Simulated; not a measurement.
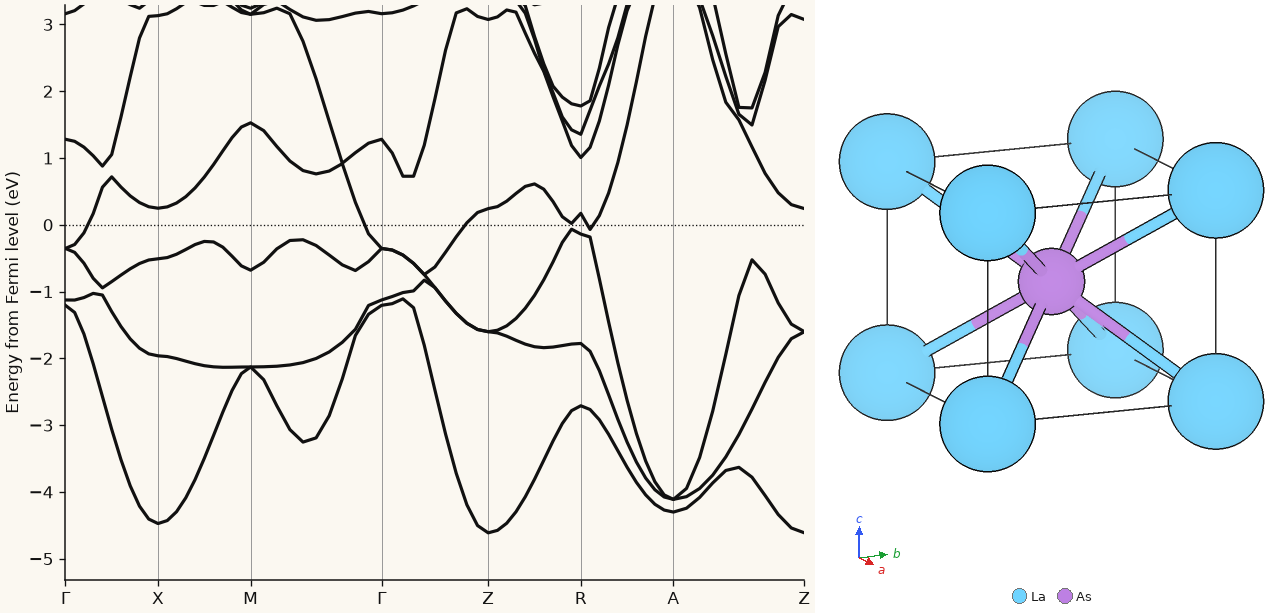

Band structure of LaAs, space group P4/mmm, 2 atoms in the cell (a = 3.901 Å, c = 3.389 Å (tetragonal axes)), beside the structure. Method: LDA, La f U = 5 eV, all-electron LAPW, no spin polarisation, no spin-orbit coupling, 7×7×8 k mesh, Gaussian smearing of 0.01 eV. Energies are counted from the Fermi level. The path runs straight from each named point to the next.

A metal: bands cross the Fermi level along this path. At Z the nearest levels lie 1.60 eV below and 0.24 eV above the Fermi level.

U is the effective U less J, on atomic orbitals that reach past the spheres. U without spin polarisation on a metal has little footing. The U is typed as a test and isn't derived for this compound. Spin-orbit coupling is left out, which matters for La and As. The cell is at −3 GPa in this functional. The usual form of LaAs is rocksalt. Bands are joined in order of energy, so crossings between the computed points show as kinks or gaps.

Run time: the LDA+U band structure behind this (2 atoms in its input) needed 13 s (wall time) on 2 threads of Arm Neoverse V1, with a peak memory of 0.26 GiB. The host was shared with other jobs. The program was a development build.
